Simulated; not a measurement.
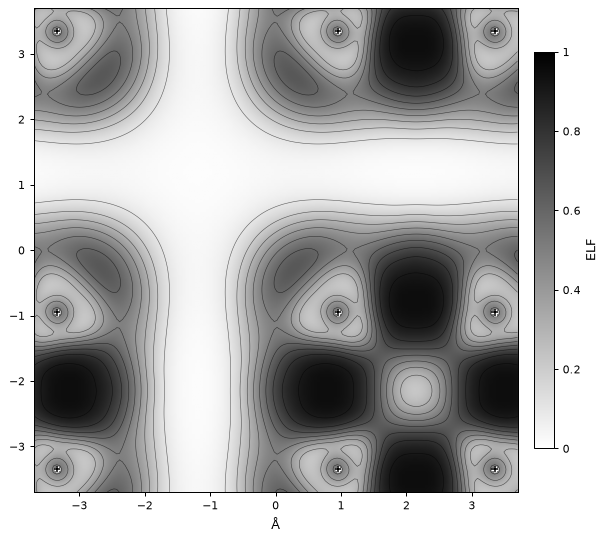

The electron localisation function on a plane through atoms (crosses mark nuclei in the plane).

Theory: Kohn-Sham DFT of a periodic cell, LDA, built-in PAW.

Candidates:
A. Si, a = 6.69 Å, b = 6.69 Å, c = 3.87 Å, α = 90.00°, β = 90.00°, γ = 90.00°. Space group I4/mmm; a structure from a database of computed crystals, not necessarily the ambient phase; computed pressure about −3 GPa in this cell.
B. TaN, a = 5.15 Å, b = 5.15 Å, c = 2.87 Å, α = 90.00°, β = 90.00°, γ = 120.00°. Space group P-62m.
C. InP, a = 4.17 Å, b = 4.17 Å, c = 6.84 Å, α = 90.00°, β = 90.00°, γ = 120.00°. Space group P6₃mc; a structure from a database of computed crystals, not necessarily the ambient phase; computed pressure about −3 GPa in this cell.

Which system is this?

Answer. Candidate A: Si on the (001) plane of the conventional cell, which holds Si.

Timing: 3 timed runs behind this (inputs of 4 to 6 atoms) took 4.3 to 66 s of wall time each, on 1 to 2 threads of Arm Neoverse N1 or Intel Xeon at 2.3 GHz. The hosts were shared, so the times are rough. The program was a development build.
